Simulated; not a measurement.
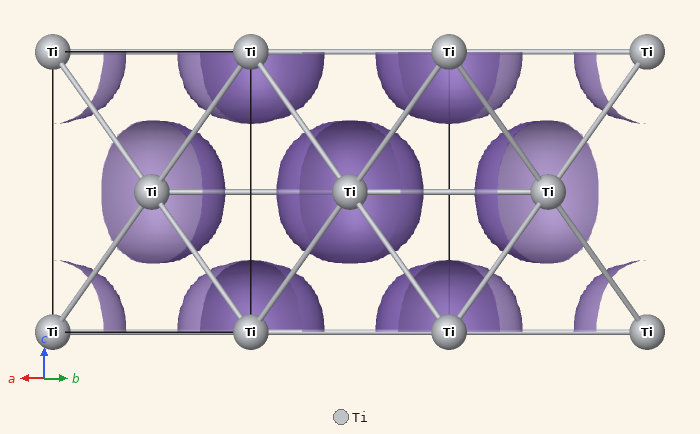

The picture shows: Ti. Isosurface of the valence electron density at 0.3 e/Å³ (purple), seen along [110]. Sticks mark near contacts.

Space group Fm-3m; computed pressure about 8 GPa in this cell.

These are results of an electronic-structure code, Kohn-Sham DFT of a periodic cell, RPBE, built-in PAW, not measurements.

The density is the valence pseudo-density of a PAW calculation; it isn't the true density close to the nuclei.

The calculation's input:

```
crystal:
  lattice:
    - [0.0, 2.03, 2.03]
    - [2.03, 0.0, 2.03]
    - [2.03, 2.03, 0.0]
  atoms:
    - { symbol: Ti, position: [0.0, 0.0, 0.0] }
hamiltonian:
  xc: rpbe
  pseudopotentials: { kind: paw }
kpoints:
  mp_grid: { grid: [11, 11, 11] }
  band_path:
    path:
      - [[0.0, 0.0, 0.0], [0.5, 0.0, 0.5], [0.5, 0.25, 0.75], [0.375, 0.375, 0.75], [0.0, 0.0, 0.0], [0.5, 0.5, 0.5], [0.625, 0.25, 0.625], [0.5, 0.25, 0.75], [0.5, 0.5, 0.5], [0.375, 0.375, 0.75]]
      - [[0.625, 0.25, 0.625], [0.5, 0.0, 0.5]]
    npoints: 14
scf:
  occupations: { method: fermi_dirac, width: 0.05 }
  n_extra_bands: 6
output:
  forces: true
  stress: true
  eigenvalues: true
  fatbands: false
  write_density: true
  write_potential: true
  elf: true
  volumetric_format: npy
```

Launched as:

```sh
dft run input.yaml --threads 2 --pin off --max-ram 5632MiB --backend cpu --events-out ev --progress --plain --runs-dir out
```

Below, planes, directions and counts refer to the conventional cell (a = 4.06 Å, b = 4.06 Å, c = 4.06 Å, α = 90.00°, β = 90.00°, γ = 90.00°).

Question: How is the density connected at this value?

Answer: At this value the density breaks into separate islands; it holds about 80 % of the electrons treated as valence (semicore included). It bridges none of the near contacts. It is pinched off along the sampled Ti–Ti (2.87 Å) contacts. On the grid the lowest density along these lines, outside the cores, is 0.2 e/Å³ (Ti–Ti, 2.87 Å).

Question: Does the calculation give a band gap?

Answer: It has no gap at the Fermi level at this level of theory.

Cost: the RPBE band structure behind this needed 0.93 s of wall time on 2 threads of Arm Neoverse V1, with a peak memory of 0.26 GiB. The host was shared with other jobs. The program was a development build.
